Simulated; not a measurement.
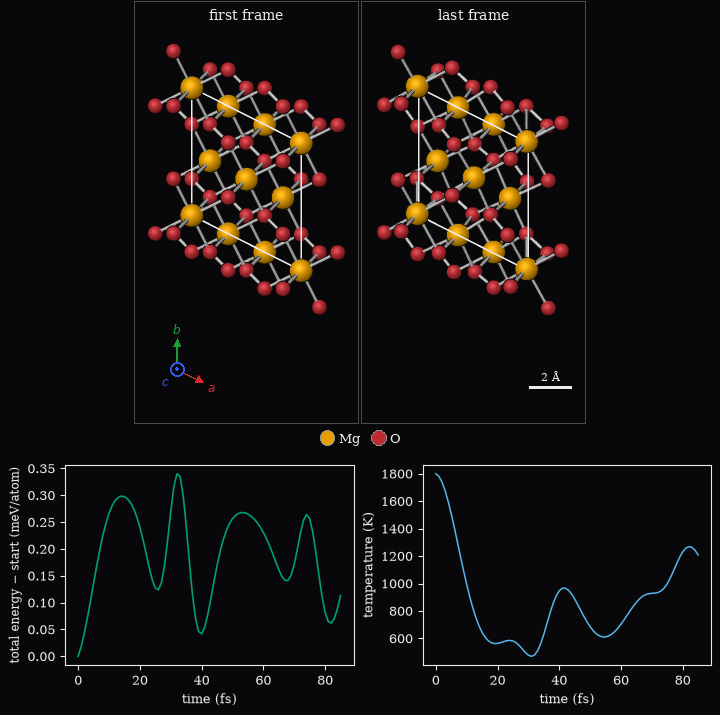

A Born-Oppenheimer molecular dynamics run of an 18-atom cell of MgO2 (set up in R-3m), 85 fs long. Style: ball-and-stick. Shown: the reduced simulation cell, along the c axis. Bonds to atoms that aren't drawn are left out. Lengths and directions refer to the drawn axes.

The calculation used DFT PBEsol, scalar-relativistic, plane waves, PAW. Run with plane-wave cutoff 420 eV; k-point mesh 2 × 2 × 2; Fermi-Dirac smearing 0.155 eV; volume 1.06 times that of the reference cell; constant energy (NVE); velocities drawn for 1800 K; time step 1 fs.

Question: How well is the energy conserved, and can the run be trusted?

Answer: The total energy stays between 0 and 0.34 meV per atom of its start. A straight-line fit has a slope that amounts to −0.027 meV per atom over 85 fs (under 0.1 % of the mean kinetic energy), and the ripple about it is 0.2 % of the kinetic energy's fluctuation. With a drift under 2 % and a ripple under 7 %, the integration is accurate. Over the second half the temperature averages 890 K (spread ±204 K). The potential energy still changes at the end, so equilibrium isn't shown. The potential energy in the second half lies on average 111 meV per atom above the first frame. The mean pressure there is −6.5 GPa.

The run took roughly 4 core-minutes on a shared host.
